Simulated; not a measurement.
# Geometry relaxation of HfO2 (part 1 of 2)

HfO2 (slab, 6 atoms in the cell), computed with DFT PBE+D3(BJ), scalar-relativistic, plane waves, PAW, PAW set soft_1, no spin polarisation.

The structure derives from an entry of the Crystallography Open Database. The input holds or restrains some coordinates.

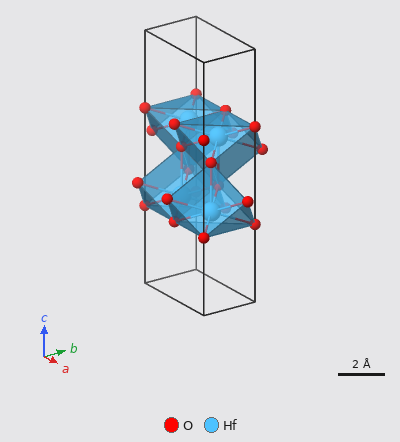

Fig. 1: The input geometry (polyhedral view of the 2 × 1 repeat of the cell, with the vacuum cut short, seen slightly off an axis; polyhedra are completed across the faces of the cell). An atom can appear more than once, as a periodic image.

**Results in brief**

```json
{"quantity": "outcome", "value": "converged under the restraints of the input"}
{"quantity": "electrons treated", "value": "76"}
{"quantity": "free energy", "value": "−33724.2786 eV"}
{"quantity": "vacuum level above the Fermi level, top face", "value": "4.61 eV"}
{"quantity": "vacuum level above the Fermi level, bottom face", "value": "4.26 eV"}
{"quantity": "Fermi energy", "value": "2.288 eV"}
{"quantity": "gap on the k-point mesh", "value": "4.47 eV"}
{"quantity": "final volume", "value": "205.01 Å³"}
{"quantity": "vacuum level above the Fermi level (upper face)", "value": "4.61 eV"}
{"quantity": "largest force (length of the vector) at the end, held atoms and coordinates included", "value": "0.597 eV/Å"}
{"quantity": "hardware", "value": "1 thread of Arm Neoverse V2, 24 GiB of memory available, shared host"}
{"quantity": "wall time", "value": "58 s"}
{"quantity": "peak memory", "value": "0.42 GiB"}
```

**Remarks**

The program warns: the exchange-correlation potential is rough where the density is thin. Spin–orbit coupling is left out, which matters for Hf.

**Input file**
```yaml
crystal:
  lattice:
    - [3.5874453701, 0.0, 0.0]
    - [-1.793722685, 3.1068188252, 0.0]
    - [0.0, 0.0, 18.3937053184]
  atoms:
    - { symbol: O, position: [0.0, 0.0, 0.3805649747] }
    - { symbol: Hf, position: [0.6666666667, 0.3333333333, 0.4203766498] }
    - { symbol: O, position: [0.3333333333, 0.6666666667, 0.4601883249] }
    - { symbol: O, position: [0.6666666667, 0.3333333333, 0.5398116751] }
    - { symbol: Hf, position: [0.3333333333, 0.6666666667, 0.5796233502] }
    - { symbol: O, position: [0.0, 0.0, 0.6194350253] }
basis:
  ecutwfc: 420
kpoints:
  mp_grid: { grid: [9, 9, 1] }
hamiltonian:
  xc: pbe
  pseudopotentials: { kind: paw, paw: { folder: soft_1 } }
  dispersion: d3bj
scf:
  occupations: { method: gaussian, width: 0.05 }
output:
  forces: true
  eigenvalues: true
  write_density: true
  write_potential: true
  elf: true
  volumetric_format: npy
relax:
  adjacent_minimum: "off"
  f_tol: 0.03
  max_steps: 50
  constraints: [{ sites: [0, 1, 2] }]
efield:
  axis: 3
  dipole_correction: true
  ramp_width: 0.04
```

Run as:
```bash
dft run input.yaml --threads 1 --pin off --max-ram 3072MiB --backend cpu --events-out ev --progress --plain --runs-dir out
```

**Output**
```
Engine: dft, aarch64-unknown-linux-gnu
Pseudopotentials: kind: paw
Pseudopotential: O, paw, valence charge 6, recommended cutoff 420 eV (normal), [file]
Pseudopotential: Hf, paw, valence charge 26, recommended cutoff 420 eV (normal), [file]
Functional definition: PBE
  parameter kappa = 0.804
  parameter beta = 0.06672455060314922
  exchange = pbe_x(kappa = kappa, mu = beta*pi^2/3)
  correlation = pbe_c(beta = beta)
Crystal: 6 atoms, lattice volume = 205.008 Å³
Basis set: ecut = 420 eV, 3943 PW (Γ), exchange–correlation on 48×48×250 points (8 copies of the dense FFT grid, shifted against one another)
Bands: 46, of which v1, the nominal top of the filled ones, is band 38 counted from 1 (37 counted from 0)
Symmetry: 6 space group operations
k-points: 12 of 81 (time reversal used)
Non-local potential: O, projectors of the file, l = 0: 2, l = 1: 2, l = 2: 1
Non-local potential: Hf, projectors of the file, l = 0: 3, l = 1: 2, l = 2: 2, l = 3: 3
PAW form: soft (Blöchl's): semilocal exchange-correlation on the pseudo side does not see the compensation charge
PAW one-centre angular grid: O, 110 points (default); XC on 64 Gauss nodes
PAW one-centre angular grid: Hf, 590 points (default); XC on 64 Gauss nodes
Initial density: superposition of atomic densities (neutral atoms: chi_scale 0, normalization atom)
Initial wavefunctions: pseudopotential atomic-orbital guess
Functional: x = pbe(κ = 0.804, μ = 0.2195149727645171), c = pbe(β = 0.06672455060314922)
SCF iter   1: F=—  HF=-33733.506317 eV  |F-HF|=—  |Δ(HF+E_count)|=         —  Δρ=1.20e-1  dr2=3.32e1  ethr=3.10e-3  p=0.000 e·Å  D=8.42e-14 V/Å  ΔV_dip=-0.00 eV  dr2_dipole=1.92e-9  V_vac-E_F(+/−)=7.96/7.96 eV  ⟨swp⟩=6.1  Hψ=2179  notcnv=0
efield: sawtooth ramp at fractional position 0.9800 (placed from the atoms, in the widest stretch of the axis that holds none; the zero of the levels goes with the place), width 0.0400; the density the first Hamiltonian is built on has a dipole p = 0.000 e·Å; the dipole correction subtracts the counter field D = 8.42e-14 V/Å, which shifts the + side's vacuum level by -0.00 eV against the − side's; the planar-averaged density in the ramp window peaks in size at 8.0e-6 e/Å³
preconditioner: auto → Resta (q_TF=auto, 2.312 Å⁻¹)  ε∞=2.5  [insulator: Δε(μ)=7.520 eV  Ē_g=17.944 eV  σ=0.050 eV  W_gap=1.00  n_scr=54 (ndim 8)  ℏωp=22.0 eV  f_vac=0.609  D(μ)=0.00/eV (n_scr^D=0)  ε∞_Penn≈2.5  vacuum switching on, ρ_ref=2.3e-2 e/Å³]
SCF iter   2: F=—  HF=-33724.921703 eV  |F-HF|=—  |Δ(HF+E_count)|=    8.58e0  Δρ=5.72e-2  dr2=3.07e0  ethr=3.10e-3  p=0.000 e·Å  D=1.17e-5 V/Å  ΔV_dip=-0.00 eV  dr2_dipole=4.74e-10  V_vac-E_F(+/−)=4.99/4.99 eV  ⟨swp⟩=4.0  Hψ=1592  notcnv=0  defer=24
SCF iter   3: F=—  HF=-33724.278945 eV  |F-HF|=—  |Δ(HF+E_count)|=   6.43e-1  Δρ=1.88e-2  dr2=5.95e-1  ethr=3.10e-3  p=0.000 e·Å  D=6.35e-6 V/Å  ΔV_dip=-0.00 eV  dr2_dipole=3.61e-11  V_vac-E_F(+/−)=4.98/4.98 eV  ⟨swp⟩=2.0  Hψ=1056  notcnv=0  defer=24
SCF iter   4: F=—  HF=-33724.260539 eV  |F-HF|=—  |Δ(HF+E_count)|=   1.84e-2  Δρ=1.38e-2  dr2=3.40e-1  ethr=7.82e-4  p=0.000 e·Å  D=1.21e-6 V/Å  ΔV_dip=-0.00 eV  dr2_dipole=5.59e-11  V_vac-E_F(+/−)=4.54/4.54 eV  ⟨swp⟩=3.7  Hψ=1175  notcnv=0  defer=24
SCF iter   5: F=—  HF=-33724.196226 eV  |F-HF|=—  |Δ(HF+E_count)|=   6.43e-2  Δρ=2.79e-3  dr2=1.85e-2  ethr=4.47e-4  p=-0.000 e·Å  D=-1.15e-6 V/Å  ΔV_dip=0.00 eV  dr2_dipole=2.37e-12  V_vac-E_F(+/−)=4.27/4.27 eV  ⟨swp⟩=3.0  Hψ=962  notcnv=0  defer=24
SCF iter   6: F=—  HF=-33724.192471 eV  |F-HF|=—  |Δ(HF+E_count)|=   3.76e-3  Δρ=9.32e-4  dr2=1.60e-3  ethr=2.43e-5  p=-0.000 e·Å  D=-9.60e-7 V/Å  ΔV_dip=0.00 eV  dr2_dipole=1.18e-11  V_vac-E_F(+/−)=4.29/4.29 eV  ⟨swp⟩=2.2  Hψ=1149  notcnv=0  defer=24
SCF iter   7: F=—  HF=-33724.192927 eV  |F-HF|=—  |Δ(HF+E_count)|=   4.57e-4  Δρ=5.61e-4  dr2=8.68e-4  ethr=2.11e-6  p=0.000 e·Å  D=7.32e-7 V/Å  ΔV_dip=-0.00 eV  dr2_dipole=1.06e-11  V_vac-E_F(+/−)=4.27/4.27 eV  ⟨swp⟩=2.0  Hψ=940  notcnv=0  defer=24
SCF iter   8: F=—  HF=-33724.192847 eV  |F-HF|=—  |Δ(HF+E_count)|=   8.00e-5  Δρ=1.46e-4  dr2=4.69e-5  ethr=1.14e-6  p=-0.000 e·Å  D=-6.72e-7 V/Å  ΔV_dip=0.00 eV  dr2_dipole=4.91e-12  V_vac-E_F(+/−)=4.25/4.25 eV  ⟨swp⟩=2.0  Hψ=888  notcnv=0  defer=24
SCF iter   9: F=-33724.192857 eV  HF=-33724.192859 eV  |F-HF|=1.42e-6  |Δ(HF+E_count)|=   1.13e-5  Δρ=3.20e-5  dr2=2.61e-6  ethr=2.96e-8  p=0.000 e·Å  D=1.21e-6 V/Å  ΔV_dip=-0.00 eV  dr2_dipole=3.39e-11  V_vac-E_F(+/−)=4.25/4.25 eV  ⟨swp⟩=22.7  Hψ=6994  notcnv=0
SCF 1 converged in 9 iterations: F = -33724.192857 eV  dr2 = 2.61e-6
  greatest PAW one-centre occupation: 0.999 electrons in one spin orbital (limit 2), on the Hf atom at site 1 (counted from 0), in its partial waves of l = 0
relax step   1: F+E_penalty+E_count = -33724.19285722 eV  Δ(F+E_penalty+E_count) = +0.000e0 eV  max|allowed force component| = 1.128e0 eV/Å  Δτ_max = 0.0000 Å  (9 SCF iters, dr2 threshold 2.25e-5 eV, accepted)
Initial density: handed on by an earlier stage of this run
Initial wavefunctions: those handed on with the density
iter 1 solved again at ethr=1.11e-4 eV; its pass at ethr=3.10e-3 eV (dr2=8.40e-2 eV) is discarded
SCF iter   1: F=—  HF=-33724.292589 eV  |F-HF|=—  |Δ(HF+E_count)|=         —  Δρ=5.09e-3  dr2=8.40e-2  ethr=1.11e-4  p=0.000 e·Å  D=1.33e-6 V/Å  ΔV_dip=-0.00 eV  dr2_dipole=5.88e-3  V_vac-E_F(+/−)=4.28/4.28 eV  ⟨swp⟩=1.3  Hψ=1734  notcnv=0  defer=24
efield: sawtooth ramp at fractional position 0.9800 (handed on by an earlier solve), width 0.0400; the density the first Hamiltonian is built on has a dipole p = 0.000 e·Å; the dipole correction subtracts the counter field D = 1.33e-6 V/Å, which shifts the + side's vacuum level by -0.00 eV against the − side's; the planar-averaged density in the ramp window peaks in size at 4.2e-6 e/Å³
preconditioner: auto → Resta (q_TF=auto, 2.312 Å⁻¹)  ε∞=2.6  [insulator: Δε(μ)=4.412 eV  Ē_g=17.466 eV  σ=0.050 eV  W_gap=1.00  n_scr=54 (ndim 8)  ℏωp=22.0 eV  f_vac=0.636  D(μ)=0.00/eV (n_scr^D=0)  ε∞_Penn≈2.6  vacuum switching on, ρ_ref=2.2e-2 e/Å³]
SCF iter   2: F=—  HF=-33724.264880 eV  |F-HF|=—  |Δ(HF+E_count)|=   2.77e-2  Δρ=2.52e-3  dr2=1.60e-2  ethr=1.11e-4  p=-0.028 e·Å  D=-2.43e-2 V/Å  ΔV_dip=0.45 eV  dr2_dipole=5.33e-4  V_vac-E_F(+/−)=4.67/4.22 eV  ⟨swp⟩=2.6  Hψ=736  notcnv=0  defer=24
SCF iter   3: F=—  HF=-33724.260494 eV  |F-HF|=—  |Δ(HF+E_count)|=   4.39e-3  Δρ=1.60e-3  dr2=4.86e-3  ethr=2.10e-5  p=-0.041 e·Å  D=-3.60e-2 V/Å  ΔV_dip=0.66 eV  dr2_dipole=2.86e-4  V_vac-E_F(+/−)=4.90/4.23 eV  ⟨swp⟩=2.0  Hψ=978  notcnv=0  defer=24
SCF iter   4: F=—  HF=-33724.259580 eV  |F-HF|=—  |Δ(HF+E_count)|=   9.15e-4  Δρ=4.49e-4  dr2=3.21e-4  ethr=6.40e-6  p=-0.045 e·Å  D=-4.00e-2 V/Å  ΔV_dip=0.74 eV  dr2_dipole=1.14e-7  V_vac-E_F(+/−)=4.94/4.21 eV  ⟨swp⟩=2.0  Hψ=866  notcnv=0  defer=24
SCF iter   5: F=—  HF=-33724.259629 eV  |F-HF|=—  |Δ(HF+E_count)|=   4.92e-5  Δρ=1.77e-4  dr2=3.86e-5  ethr=1.05e-7  p=-0.047 e·Å  D=-4.11e-2 V/Å  ΔV_dip=0.76 eV  dr2_dipole=2.51e-7  V_vac-E_F(+/−)=4.97/4.21 eV  ⟨swp⟩=22.2  Hψ=7352  notcnv=0
SCF iter   6: F=-33724.259633 eV  HF=-33724.259638 eV  |F-HF|=5.01e-6  |Δ(HF+E_count)|=   8.85e-6  Δρ=6.59e-5  dr2=8.70e-6  ethr=5.08e-8  p=-0.047 e·Å  D=-4.14e-2 V/Å  ΔV_dip=0.76 eV  dr2_dipole=2.97e-7  V_vac-E_F(+/−)=4.97/4.21 eV  ⟨swp⟩=17.7  Hψ=7104  notcnv=0
SCF 2 converged in 6 iterations: F = -33724.259633 eV  dr2 = 8.70e-6
relax step   2: F+E_penalty+E_count = -33724.25963265 eV  Δ(F+E_penalty+E_count) = -6.678e-2 eV  max|allowed force component| = 5.036e-1 eV/Å  Δτ_max = 0.0689 Å  (6 SCF iters, dr2 threshold 7.96e-5 eV, accepted)
SCF iter   1: F=—  HF=-33724.287337 eV  |F-HF|=—  |Δ(HF+E_count)|=         —  Δρ=2.69e-3  dr2=2.84e-2  ethr=4.41e-4  p=-0.047 e·Å  D=-4.14e-2 V/Å  ΔV_dip=0.76 eV  dr2_dipole=3.01e-3  V_vac-E_F(+/−)=4.98/4.22 eV  ⟨swp⟩=3.2  Hψ=1076  notcnv=0  defer=24
efield: sawtooth ramp at fractional position 0.9800 (handed on by an earlier solve), width 0.0400; the density the first Hamiltonian is built on has a dipole p = -0.047 e·Å; the dipole correction subtracts the counter field D = -4.14e-2 V/Å, which shifts the + side's vacuum level by +0.76 eV against the − side's; the planar-averaged density in the ramp window peaks in size at 2.4e-6 e/Å³
preconditioner: auto → Resta (q_TF=auto, 2.312 Å⁻¹)  ε∞=2.6  [insulator: Δε(μ)=4.420 eV  Ē_g=17.533 eV  σ=0.050 eV  W_gap=1.00  n_scr=54 (ndim 8)  ℏωp=22.0 eV  f_vac=0.637  D(μ)=0.00/eV (n_scr^D=0)  ε∞_Penn≈2.6  vacuum switching on, ρ_ref=2.2e-2 e/Å³]
SCF iter   2: F=—  HF=-33724.278740 eV  |F-HF|=—  |Δ(HF+E_count)|=   8.60e-3  Δρ=1.23e-3  dr2=3.83e-3  ethr=3.73e-5  p=-0.029 e·Å  D=-2.55e-2 V/Å  ΔV_dip=0.47 eV  dr2_dipole=6.19e-6  V_vac-E_F(+/−)=4.74/4.27 eV  ⟨swp⟩=2.0  Hψ=853  notcnv=0  defer=24
SCF iter   3: F=—  HF=-33724.277719 eV  |F-HF|=—  |Δ(HF+E_count)|=   1.02e-3  Δρ=8.54e-4  dr2=1.48e-3  ethr=5.04e-6  p=-0.028 e·Å  D=-2.48e-2 V/Å  ΔV_dip=0.46 eV  dr2_dipole=7.93e-5  V_vac-E_F(+/−)=4.70/4.24 eV  ⟨swp⟩=2.1  Hψ=889  notcnv=0  defer=24
SCF iter   4: F=—  HF=-33724.277459 eV  |F-HF|=—  |Δ(HF+E_count)|=   2.60e-4  Δρ=2.42e-4  dr2=1.05e-4  ethr=1.94e-6  p=-0.026 e·Å  D=-2.26e-2 V/Å  ΔV_dip=0.42 eV  dr2_dipole=4.63e-8  V_vac-E_F(+/−)=4.67/4.25 eV  ⟨swp⟩=2.0  Hψ=864  notcnv=0  defer=24
SCF iter   5: F=—  HF=-33724.277449 eV  |F-HF|=—  |Δ(HF+E_count)|=   1.01e-5  Δρ=1.01e-4  dr2=9.41e-6  ethr=2.09e-8  p=-0.025 e·Å  D=-2.25e-2 V/Å  ΔV_dip=0.41 eV  dr2_dipole=4.98e-9  V_vac-E_F(+/−)=4.66/4.25 eV  ⟨swp⟩=20.2  Hψ=6695  notcnv=0
SCF iter   6: F=-33724.277451 eV  HF=-33724.277452 eV  |F-HF|=1.82e-6  |Δ(HF+E_count)|=   3.18e-6  Δρ=3.96e-5  dr2=2.42e-6  ethr=1.24e-8  p=-0.026 e·Å  D=-2.26e-2 V/Å  ΔV_dip=0.42 eV  dr2_dipole=2.08e-9  V_vac-E_F(+/−)=4.67/4.25 eV  ⟨swp⟩=15.8  Hψ=6268  notcnv=0
SCF 3 converged in 6 iterations: F = -33724.277451 eV  dr2 = 2.42e-6
relax step   3: F+E_penalty+E_count = -33724.27745066 eV  Δ(F+E_penalty+E_count) = -1.782e-2 eV  max|allowed force component| = 8.110e-2 eV/Å  Δτ_max = 0.0601 Å  (6 SCF iters, dr2 threshold 1.58e-5 eV, accepted)
SCF iter   1: F=—  HF=-33724.279313 eV  |F-HF|=—  |Δ(HF+E_count)|=         —  Δρ=9.77e-4  dr2=2.56e-3  ethr=4.59e-5  p=-0.026 e·Å  D=-2.26e-2 V/Å  ΔV_dip=0.42 eV  dr2_dipole=1.24e-4  V_vac-E_F(+/−)=4.67/4.26 eV  ⟨swp⟩=2.0  Hψ=1124  notcnv=0  defer=24
efield: sawtooth ramp at fractional position 0.9800 (handed on by an earlier solve), width 0.0400; the density the first Hamiltonian is built on has a dipole p = -0.026 e·Å; the dipole correction subtracts the counter field D = -2.26e-2 V/Å, which shifts the + side's vacuum level by +0.42 eV against the − side's; the planar-averaged density in the ramp window peaks in size at 1.2e-6 e/Å³
preconditioner: auto → Resta (q_TF=auto, 2.312 Å⁻¹)  ε∞=2.6  [insulator: Δε(μ)=4.461 eV  Ē_g=17.523 eV  σ=0.050 eV  W_gap=1.00  n_scr=54 (ndim 8)  ℏωp=22.0 eV  f_vac=0.637  D(μ)=0.00/eV (n_scr^D=0)  ε∞_Penn≈2.6  vacuum switching on, ρ_ref=2.2e-2 e/Å³]
SCF iter   2: F=—  HF=-33724.278617 eV  |F-HF|=—  |Δ(HF+E_count)|=   6.96e-4  Δρ=4.39e-4  dr2=4.09e-4  ethr=3.37e-6  p=-0.022 e·Å  D=-1.95e-2 V/Å  ΔV_dip=0.36 eV  dr2_dipole=3.54e-8  V_vac-E_F(+/−)=4.62/4.26 eV  ⟨swp⟩=2.0  Hψ=787  notcnv=0  defer=24
SCF iter   3: F=—  HF=-33724.278527 eV  |F-HF|=—  |Δ(HF+E_count)|=   8.99e-5  Δρ=3.30e-4  dr2=1.95e-4  ethr=5.38e-7  p=-0.022 e·Å  D=-1.97e-2 V/Å  ΔV_dip=0.36 eV  dr2_dipole=4.44e-6  V_vac-E_F(+/−)=4.62/4.25 eV  ⟨swp⟩=2.0  Hψ=888  notcnv=0  defer=24
SCF iter   4: F=—  HF=-33724.278495 eV  |F-HF|=—  |Δ(HF+E_count)|=   3.17e-5  Δρ=8.76e-5  dr2=1.18e-5  ethr=2.57e-7  p=-0.022 e·Å  D=-1.93e-2 V/Å  ΔV_dip=0.36 eV  dr2_dipole=2.10e-8  V_vac-E_F(+/−)=4.61/4.25 eV  ⟨swp⟩=2.0  Hψ=885  notcnv=0  defer=24
SCF iter   5: F=—  HF=-33724.278554 eV  |F-HF|=—  |Δ(HF+E_count)|=   5.86e-5  Δρ=3.75e-5  dr2=1.43e-6  ethr=1.55e-8  p=-0.022 e·Å  D=-1.93e-2 V/Å  ΔV_dip=0.36 eV  dr2_dipole=4.10e-9  V_vac-E_F(+/−)=4.61/4.25 eV  ⟨swp⟩=3.0  Hψ=981  notcnv=0  defer=24
SCF iter   6: F=—  HF=-33724.278554 eV  |F-HF|=—  |Δ(HF+E_count)|=   3.52e-7  Δρ=1.32e-5  dr2=2.73e-7  ethr=1.88e-9  p=-0.022 e·Å  D=-1.94e-2 V/Å  ΔV_dip=0.36 eV  dr2_dipole=5.25e-9  V_vac-E_F(+/−)=4.61/4.26 eV  ⟨swp⟩=2.1  Hψ=858  notcnv=0  defer=24
SCF iter   7: F=-33724.278554 eV  HF=-33724.278554 eV  |F-HF|=2.75e-9  |Δ(HF+E_count)|=   2.97e-8  Δρ=2.74e-6  dr2=1.02e-8  ethr=1.32e-10  p=-0.022 e·Å  D=-1.94e-2 V/Å  ΔV_dip=0.36 eV  dr2_dipole=8.48e-12  V_vac-E_F(+/−)=4.61/4.25 eV  ⟨swp⟩=18.1  Hψ=5309  notcnv=0
SCF 4 converged in 7 iterations: F = -33724.278554 eV  dr2 = 1.02e-8
relax step   4: F+E_penalty+E_count = -33724.27855434 eV  Δ(F+E_penalty+E_count) = -1.104e-3 eV  max|allowed force component| = 1.029e-2 eV/Å  Δτ_max = 0.0184 Å  (7 SCF iters, accepted)
```

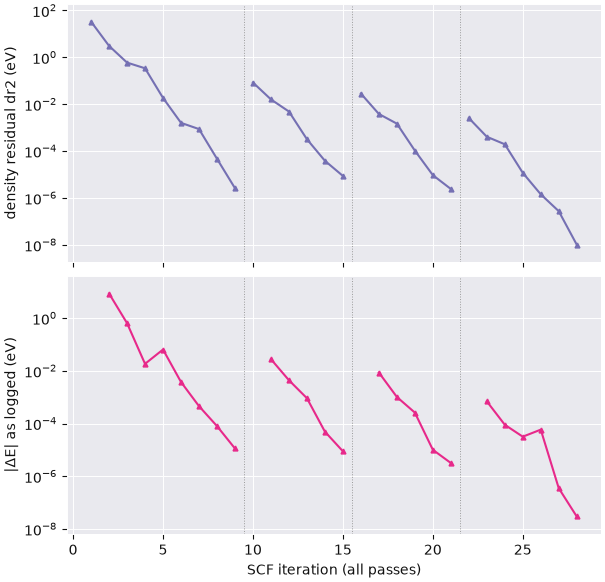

Fig. 2: Convergence of the self-consistent field: density residual dr2 and size of the energy change against the SCF iteration. The dotted lines part the SCF passes of the relaxation: geometry steps, rejected trials and re-solves on a re-selected basis. The passes take 9, 6, 6 and 7 iterations.

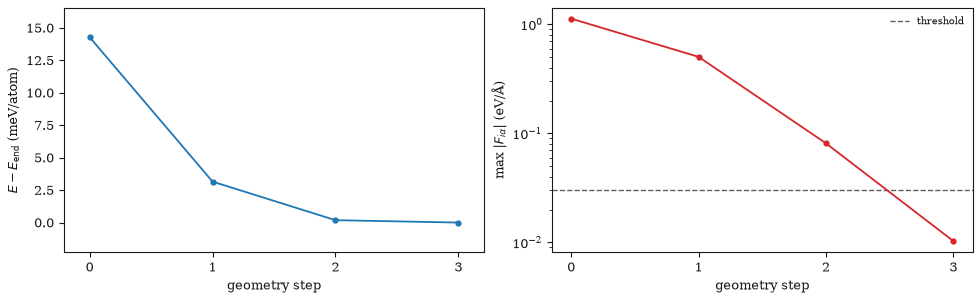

Fig. 3: Progress of the restrained relaxation, step by step (the first geometry is step 0 here and step 1 in the log).
